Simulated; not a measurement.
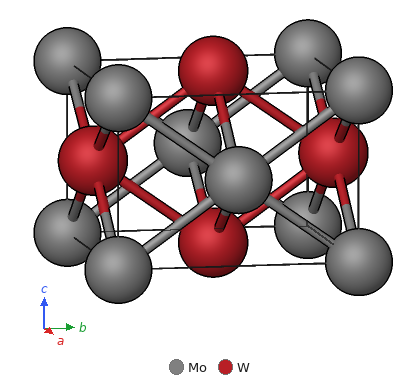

The crystal in a ball-and-stick representation, seen slightly off an axis. The frame is the conventional unit cell; atoms at its boundary are shown with their periodic copies.

MoW, space group Amm2 (No. 38), a = 4.49 Å, b = 4.47 Å, c = 3.16 Å, α = 90.00°, β = 90.00°, γ = 90.00°.

All computed values are from DFT PBEsol, scalar-relativistic, plane waves, PAW. Settings: a basis cut at 420 eV, k-points about 0.18 Å⁻¹ apart, Gaussian smearing of 0.1 eV, no spin polarisation.

How large a gap does the method give, if there is one?

No gap: in this calculation bands cross the Fermi level.

What is the computed pressure?

The computed pressure is -5.4 GPa (stretched: it would shrink).

The initial geometry was a structure listed in the Materials Project. The cell was then strained or its atoms displaced on purpose. An electronic-structure calculation with the program was run on it.

At this level of theory the cell isn't at rest (stretched, at -5 GPa), so its distances can differ from those at equilibrium, the more so the softer the solid.

Timing: the PBEsol single point behind this (2 atoms in its input) took 15 s of wall time on one thread (processor not recorded). The program was a development build.
